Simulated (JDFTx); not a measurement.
**A series of single points on TaRu**

System: TaRu (P4/mmm, 2 atoms in the cell).
Method: Kohn-Sham DFT of a periodic cell, PBE, PseudoDojo-SR-PBE-0.5-standard, no spin polarisation (JDFTx 1.7.0 (patched build)).

The 7 runs differ only in the geometry, by an even scaling of the cell at fixed fractional positions. The structure derives from an entry of the Crystallography Open Database.

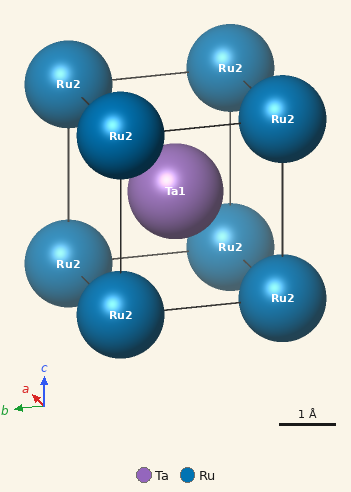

Figure 1. The structure of run 4 (spheres-only view of the cell of the calculation, seen at an oblique angle; atoms are numbered from 1 in the order of the input).

**Input of run 4**
```
lattice \
    5.7693338585     0.0000000000     0.0000000000 \
    0.0000000000     5.7693338585     0.0000000000 \
    0.0000000000     0.0000000000     6.4042818364
coords-type Lattice
ion Ta     0.5000000000     0.5000000000     0.5000000000 1
ion Ru     0.0000000000     0.0000000000     0.0000000000 1

ion-species pseudo/Ta.upf
ion-species pseudo/Ru.upf
elec-cutoff 42
elec-ex-corr gga-PBE
kpoint-folding 9 9 8
elec-smearing Fermi 0.0018374661
elec-n-bands 21
electronic-SCF nIterations 100 energyDiffThreshold 1e-08
electronic-minimize nIterations 30 energyDiffThreshold 1e-7
forces-output-coords Cartesian

dump-name run.$VAR
dump End Ecomponents EigStats BandEigs Kpoints Forces Stress ElecDensity Dtot KEdensity
```

Command:
```bash
jdftx -c 1 -i TaRu.in -o TaRu.out
```

Run 6 differs from it as follows:
```diff
-    5.7693338585     0.0000000000     0.0000000000 \
-    0.0000000000     5.7693338585     0.0000000000 \
-    0.0000000000     0.0000000000     6.4042818364
+    5.8452548526     0.0000000000     0.0000000000 \
+    0.0000000000     5.8452548526     0.0000000000 \
+    0.0000000000     0.0000000000     6.4885583671
```

**Results, with one run withheld**

| run | volume per atom (Å³) | free energy per atom, from the lowest run given (meV) | pressure (GPa) |
| --- | --- | --- | --- |
| 1 | 14.846 | 75.19 | 22.30 |
| 2 | 15.162 | 38.14 | 15.34 |
| 3 | 15.478 | 14.11 | 9.09 |
| 4 | 15.794 | 1.77 | 3.46 |
| 5 | 16.110 | 0.00 | −1.63 |
| 6 | 16.426 | ? | ? |
| 7 | 16.742 | 24.06 | −10.32 |

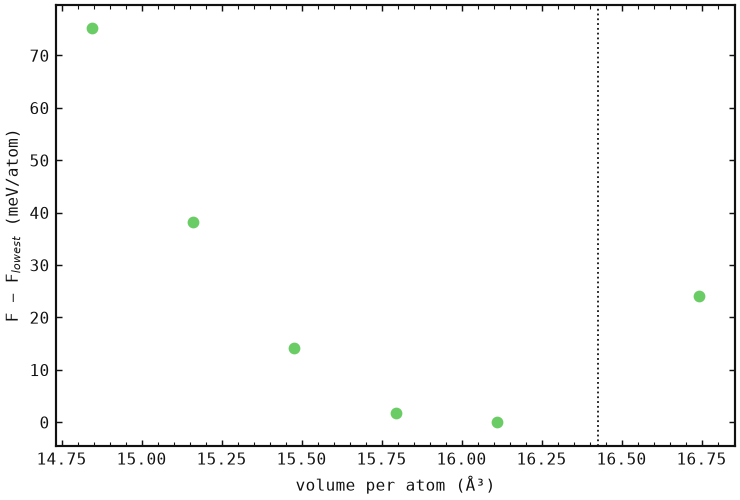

Figure 2. Free energy per atom of the runs given; the dotted line marks run 6.

Estimate the energy of run 6 from the others.

A cubic polynomial in V^(−2/3) (the Birch–Murnaghan form), fitted to the 6 runs given, misses them by at most 0.01 meV per atom. With x = V^(−2/3) − 0.15971 Å⁻², it reads F = 5.3784 + 5204.7 x + 1.151e+06 x² + 8.8363e+05 x³ (meV per atom). At run 6 it gives 7.74 meV per atom, and the run itself gives 7.75. The slope of the fit gives a pressure −dF/dV of −6.17 GPa there, and the run prints −6.20 GPa. The fit has its minimum at 16.007 Å³ per atom, where V d²F/dV² gives 253 GPa. Cell shape and fractional positions are held, so this is the stiffness under even scaling; the relaxed bulk modulus wasn't computed.

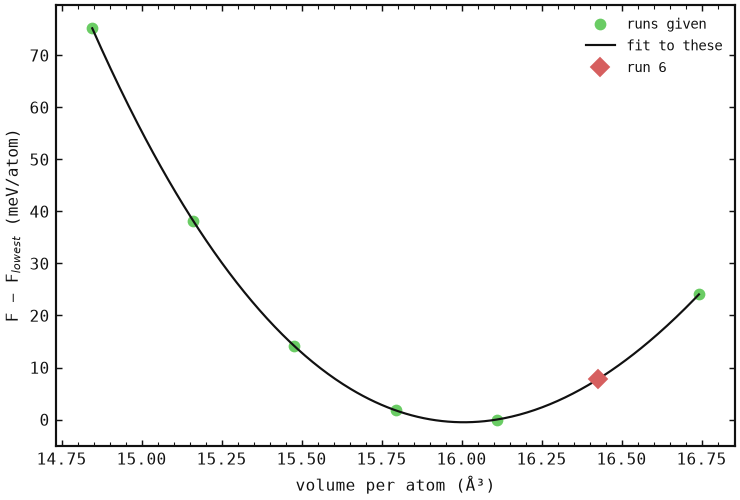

Figure 3. The fit and the withheld run.

**Some lines of the output (run 6)**
```
[...]
unit cell volume = 221.695
     Etot =     -154.3491676625814932
        F =     -154.3499494875733262
	HOMO-LUMO gap: +0.000036
	Optical gap  : +0.006256 at state 12 ( [ +0.000000 +0.222222 +0.250000 ] spin 0 )
```

Notes: Spin–orbit coupling is left out, which matters for Ta.

Time and hardware: 7 timed runs behind this (PBE equation of state; inputs of 2 atoms) took 2.8 to 3.4 min of wall time each (median 3.1 min), on one thread of Arm Neoverse V1. The hosts were shared with other jobs.
